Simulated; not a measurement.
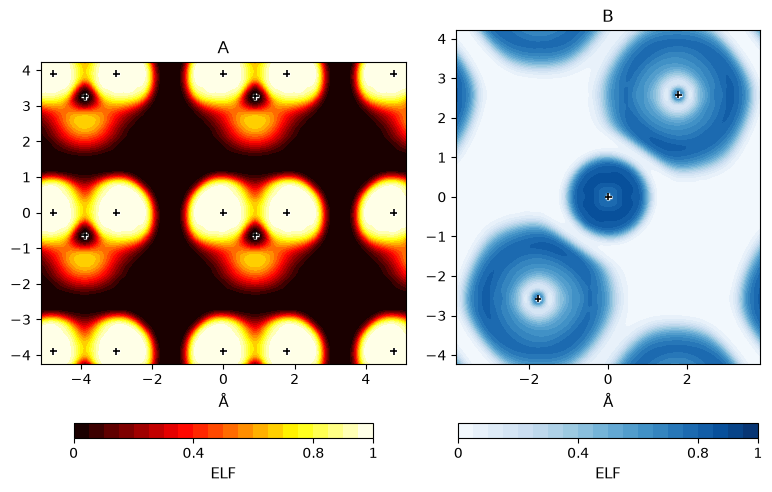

The ELF of 2 systems, each on a plane through atoms (crosses mark nuclei in the plane).

Computed with DFT, r2SCAN+rVV10, plane waves, PAW.

System 1: H4C, the (010) plane of the conventional cell. Space group P4₂/nmc; a cell that goes back to a database of computed crystals (as listed there, or changed since), not necessarily the ambient phase; started from the Sn4Ir-68 prototype, which need not be the ambient phase.

```cif
data_structure
_symmetry_space_group_name_H-M 'P 1'
_symmetry_Int_Tables_number 1
_cell_length_a 4.7825
_cell_length_b 4.7825
_cell_length_c 3.8941
_cell_angle_alpha 90.000
_cell_angle_beta 90.000
_cell_angle_gamma 90.010
_cell_volume 89.07
loop_
_atom_site_label
_atom_site_type_symbol
_atom_site_fract_x
_atom_site_fract_y
_atom_site_fract_z
_atom_site_occupancy
H1 H 0.31441 0.49998 0.66188 1
H2 H 0.50002 0.68559 0.33812 1
H3 H 0.81441 0.99998 0.83812 1
H4 H 0.00002 0.18559 0.16188 1
H5 H 0.18559 0.00002 0.83812 1
H6 H 0.99998 0.81441 0.16188 1
H7 H 0.68559 0.50002 0.66188 1
H8 H 0.49998 0.31441 0.33812 1
C1 C 0.50000 0.50000 0.50000 1
C2 C 0.00000 0.00000 0.00000 1
```

System 2: CaI2, the (110) plane of the conventional cell. Space group P-3m1; a cell that goes back to a database of computed crystals (as listed there, or changed since), not necessarily the ambient phase; started from the database structure prototype, which need not be the ambient phase.

```xyz
3
Lattice="4.4665 0.0000 0.0000 -2.2332 3.8681 0.0000 0.0000 0.0000 6.9877" Properties=species:S:1:pos:R:3 pbc="T T T"
Ca    0.0000    0.0000    0.0000
I     0.0000    2.5787    1.7730
I     2.2333    1.2893    5.2146
```

> Which map belongs to which system?

Panel A is system 1, H4C: the plane holds H and C. C–H (1.09 Å): the ELF climbs to about 1 towards the hydrogen, as it does in any bond to H: a covalent bond by its length. Panel B is system 2, CaI2: the plane holds Ca and I. Ca–I (3.13 Å): the ELF peaks at about 0.80 in the valence shell of I, 1.3 Å from its nucleus, and falls to about 0.05 next to Ca: a largely ionic contact.

Run times: of two timed runs behind this (r2SCAN+rVV10 single point; inputs of 3 to 10 atoms), the shorter took 6.8 s of wall time and the longer 19 s, on 2 to 4 threads of Arm Neoverse V1 or Arm Neoverse V2. Launch command of the longer: `dft run input.yaml --threads 2 --pin off --max-ram 2211MiB --backend cpu --events-out ev --progress --plain --runs-dir out`. The hosts were shared with other jobs. The program was a development build.
